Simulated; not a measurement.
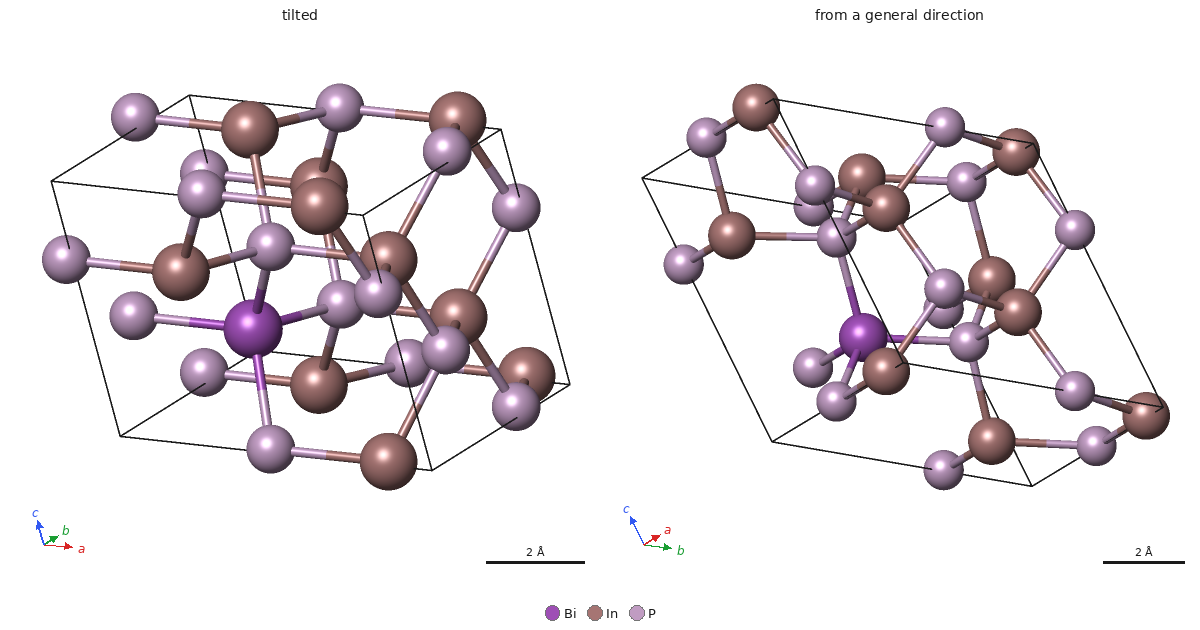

The crystal in a ball-and-stick representation, seen slightly off an axis and from a general direction. The parallelepiped is the supercell. The host is InP, in a cell of 12 sites, and the cell carries a charge of +2.

Question: What imperfection does the supercell contain?

Answer: Bismuth on an indium site (a substitutional impurity). It is bonded to four P in a tetrahedral arrangement at about 2.6 Å.

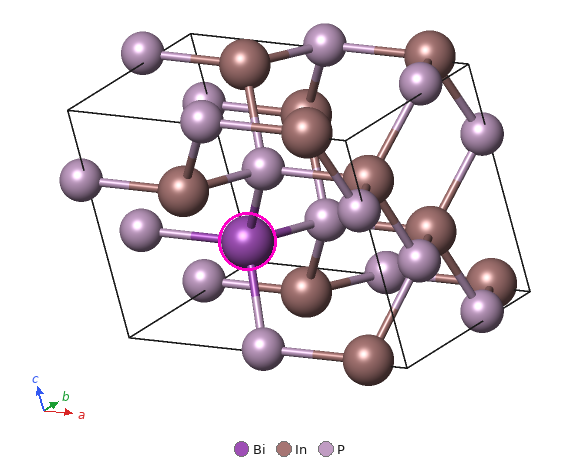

The same cell with a ring at the defect's site.

The atoms were relaxed in the host's cell with DFT PBE, scalar-relativistic, plane waves, PAW.

Cost: a run of the PBE relaxation behind this (12 atoms in its input) needed 26 s of wall time on 4 threads of Arm Neoverse V1, with a peak memory of 0.82 GiB. The machine was shared, and the program was a development build.
